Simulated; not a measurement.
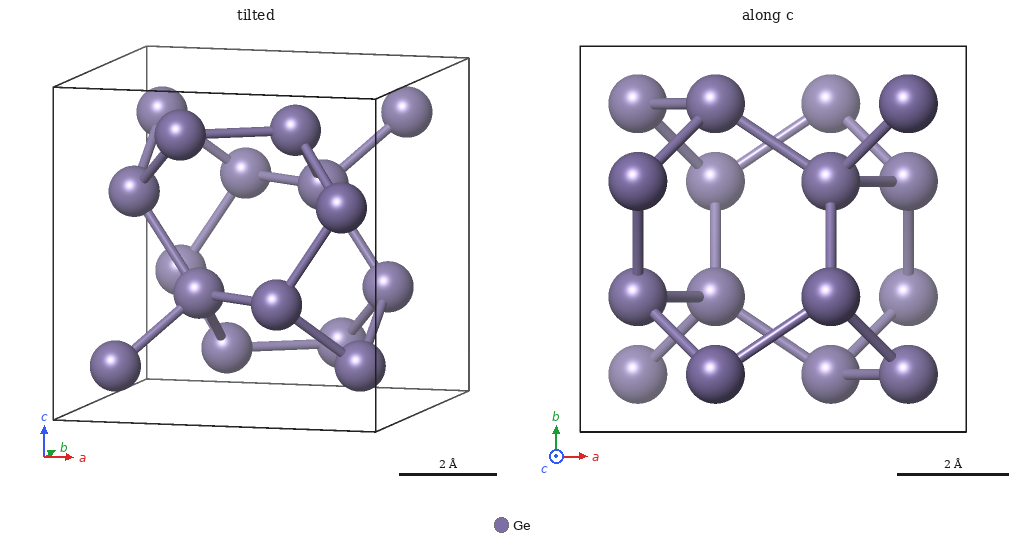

View slightly off an axis and along the c axis, drawn as a ball-and-stick model. The conventional unit cell is drawn as a box.

The cell measures a = 6.968 Å, b = 6.968 Å, c = 6.968 Å, α = 90.00°, β = 90.00°, γ = 90.00°.

The composition is Ge.

**What kind of lattice is this?**

Body-centred cubic.

**Which of the 230 space groups is it?**

Ia-3 (No. 206), with Ge on 16c.

**Which atoms are bonded to Ge?**

Four Ge in a distorted tetrahedral arrangement at about 2.4 to 2.5 Å.

**In how many dimensions do the bonds extend?**

The bonds build a three-dimensional framework.

The model was built from a structure listed in the Materials Project. Earlier steps of the study, as a rule a relaxation of our own, may have changed the cell and positions, so they can lie some per cent off the listed ones. An electronic-structure calculation with the program was run on it.

A run of the PBEsol single point behind this (8 atoms in its input) took 2.5 s of wall time on 2 threads of Arm Neoverse V2, with a peak memory of 0.48 GiB. The host was shared, so the time is rough. The program was a development build.
